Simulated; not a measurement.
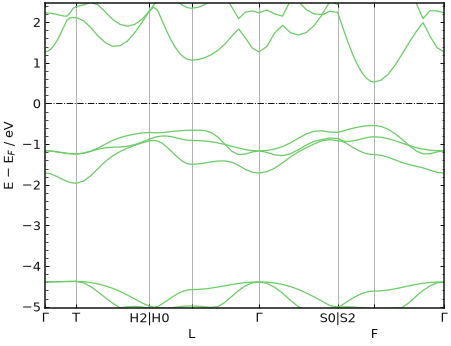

Band structure. Energies are counted from the Fermi level.

### Which of these calculations gave it?
A. rocksalt TlBr, space group Fm-3m, 2 atoms in the primitive cell, relaxed with r2SCAN (cubic a = 6.681 Å); PBE
B. Ba2NCl, space group R-3m, 4 atoms in the primitive cell, relaxed with r2SCAN (a = 4.103 Å, c = 22.870 Å (hexagonal axes)); PBE
C. Ta3O7F, space group Cmmm, 11 atoms in the primitive cell, relaxed with r2SCAN (a = 6.25 Å, b = 6.25 Å, c = 3.84 Å, α = 90.00°, β = 90.00°, γ = 117.94°); PBE

B. The material is gapped. The gap along this path is 1.07 eV and direct: both edges lie at F. The top valence level at F is a single band, not degenerate (spin aside). The top valence band spans 0.7 eV and the lowest conduction band 1.8 eV. A rhombohedral lattice: the path Γ–T–H2|H0–L–Γ–S0|S2–F–Γ runs through the special points of its Brillouin zone.

PBE, built-in PAW set, no spin polarisation, no spin-orbit coupling, 8×8×8 k mesh, 420 eV cutoff, Fermi-Dirac smearing of 0.02 eV.

LDA, GGA and most meta-GGA functionals understate gaps. The cell comes from a database of computed structures, and whether it is the stable form of this composition wasn't checked. In reduced coordinates of the cell that was run, L is (0.5, 0, 0) and F is (0.5, 0.5, 0).

Cost: 3 timed runs behind this (PBE band structure; inputs of 2 to 11 atoms) took 1.5 to 8 s of wall time each, on 2 to 4 threads of various Arm Neoverse and Intel Xeon processors. Launch command of the longest: `dft run input.yaml --threads 4 --pin off --max-ram 7372MiB --backend cpu --events-out ev --progress --plain --runs-dir out`. The hosts were shared, so the times are rough. The program was a development build.
